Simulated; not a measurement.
System: Ca₃GeO, space group Pm-3m (No. 221).

Starting cell:
```cif
data_structure
_symmetry_space_group_name_H-M 'P 1'
_symmetry_Int_Tables_number 1
_cell_length_a 4.7280
_cell_length_b 4.7280
_cell_length_c 4.7280
_cell_angle_alpha 90.000
_cell_angle_beta 90.000
_cell_angle_gamma 90.000
_cell_volume 105.69
loop_
_atom_site_label
_atom_site_type_symbol
_atom_site_fract_x
_atom_site_fract_y
_atom_site_fract_z
_atom_site_occupancy
Ca1 Ca 0.50000 0.50000 0.00000 1
Ca2 Ca 0.00000 0.50000 0.50000 1
Ca3 Ca 0.50000 0.00000 0.50000 1
Ge1 Ge 0.00000 0.00000 0.00000 1
O1 O 0.50000 0.50000 0.50000 1
```

Computed with an electronic-structure code: volume and cell lengths of one structure relaxed by several density functionals; plane waves with PAW datasets, Γ-centred k mesh. All runs: no spin polarisation.

```csv
setting,value
occupations,Gaussian
smearing width,0.1 eV
```

The space group named is that of the starting cell.

Describe the result: the volume by functional. The cases: PBE; PBE+D3(BJ); LDA.

LDA gives 19.53 Å³/atom, PBE+D3(BJ) 20.41 Å³/atom and PBE 21.24 Å³/atom.

| functional | volume (Å³/atom) |
| --- | --- |
| PBE | 21.24 |
| PBE+D3(BJ) | 20.41 |
| LDA | 19.53 |

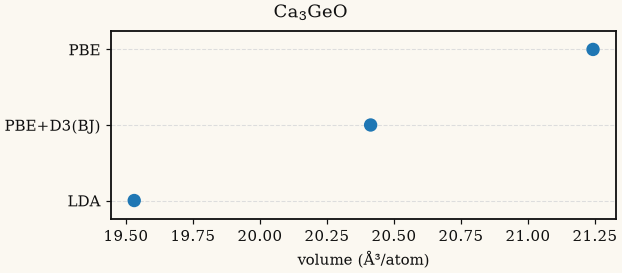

Caveats: the gap is small or closes, and spin-orbit coupling could change it.

Wall times with 5 atoms in the input, where recorded: PBE cell relaxation, 61 s; PBE+D3(BJ) cell relaxation, 94 s; LDA cell relaxation, 1.7 min. They ran on one thread of Intel Xeon at 2.5 GHz (Skylake/Cascade Lake). This isn't a like-for-like benchmark. The hosts were shared, so the times are rough. The program was a development build.
